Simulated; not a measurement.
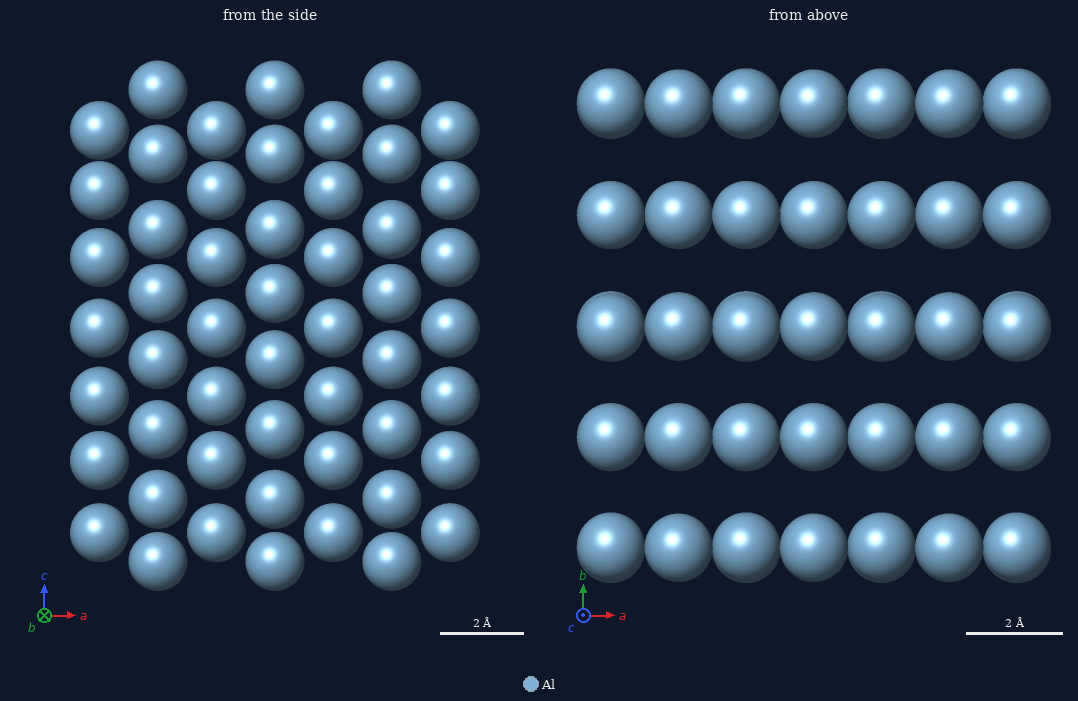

A spheres-only picture of a periodic slab, seen from the side and from above. The surface normal points up in side views; the vacuum is left out. 3×1 cells are drawn in the plane, with atoms at the edges repeated.

The cell holds 20 Al. The slab was cut from bulk Al (P6_3/mmc).

Question: Give the thickness from the bottom atom to the top atom.

Answer: About 11 Å from the lowest to the highest atom.

Question: What facet is shown?

Answer: (1 0 0).

Electronic-structure method: DFT r2SCAN, scalar-relativistic, plane waves, PAW. Parameters: plane waves up to 500 eV, the zone sampled with 12×4×1 points, Gaussian smearing of 0.1 eV, no spin polarisation.

Question: Give the work function of each face.

Answer: 4.29 eV at the top and 4.24 eV at the bottom.

Provenance: a structure based on an entry of the Materials Project, from which, or from its relaxed cell, a slab was cut. The atoms were relaxed in a fixed cell with DFT r2SCAN, scalar-relativistic, plane waves, PAW.

The r2SCAN relaxation behind this (20 atoms in its input) took 2.3 min on 2 threads of Intel Xeon 6975P-C (Granite Rapids), with a peak memory of 2.3 GiB. The command was `dft run input.yaml --threads 2 --pin off --max-ram 5120MiB --backend cpu --events-out ev --progress --plain --runs-dir out`. The host was shared, and the program was a development build.
